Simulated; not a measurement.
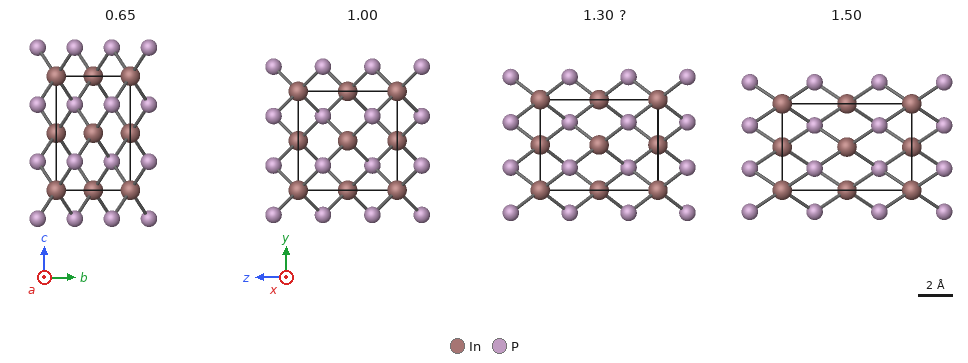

A crystal of InP (F-43m): the ratio of the cell's length along z to its lengths across, counted as 1 for the reference, is changed at fixed volume (a tetragonal or Bain path), with the atoms kept at their fractional coordinates. x, y and z are the Cartesian axes of the input. The picture is a ball-and-stick view of the conventional cell (4 times the calculation's cell), seen along the a axis. Lengths and directions refer to the drawn axes.

These are results of DFT PBE, scalar-relativistic, plane waves, PAW, not measurements. Set-up: plane-wave cutoff 420 eV; k-point mesh 12 × 12 × 12; occupations gaussian; smearing width 0.05 eV; no spin polarisation. Energies (free energies at the smearing named) are counted from the relaxed crystal.

```csv
axial ratio over its reference value,E − E(ref) (meV/atom)
0.650,252
0.707,178
0.780,102
0.850,48
0.920,14
0.960,4
1.000,0
1.050,6
1.100,23
1.200,93
1.300,?
1.414,372
1.500,495
```

Estimate the missing energy from the other rows, and compare with the calculation.

Answer. A straight line between the two neighbours gives 223 meV/atom. A cubic through the four nearest rows (1.100, 1.200, 1.414, 1.500) gives, with Lagrange weights, (−0.1815)(23) + (0.7103)(93) + (0.6922)(372) + (−0.2209)(495) = 210 meV/atom. The calculation gives 207 meV/atom, so the cubic is 3 meV/atom too high and the straight line 16 meV/atom too high, as the curve bends upwards here.

The whole profile:

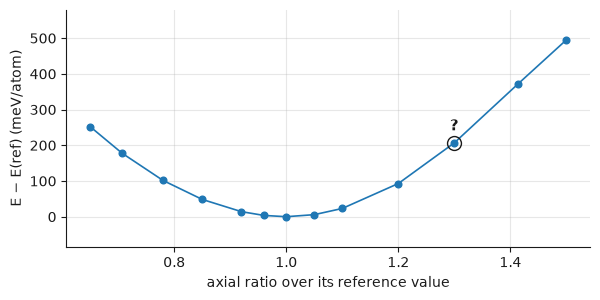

Run times: 13 of the runs behind this (PBE single point; inputs of 2 atoms) took 3 to 7.3 s of wall time each (median 4.9 s), on one thread of Intel Xeon 6975P-C (Granite Rapids). Launch command: `dft run input.yaml --threads 1 --pin off --max-ram 2560MiB --backend cpu --events-out ev --progress --plain --runs-dir out`. The hosts were shared with other jobs. The program was a development build.
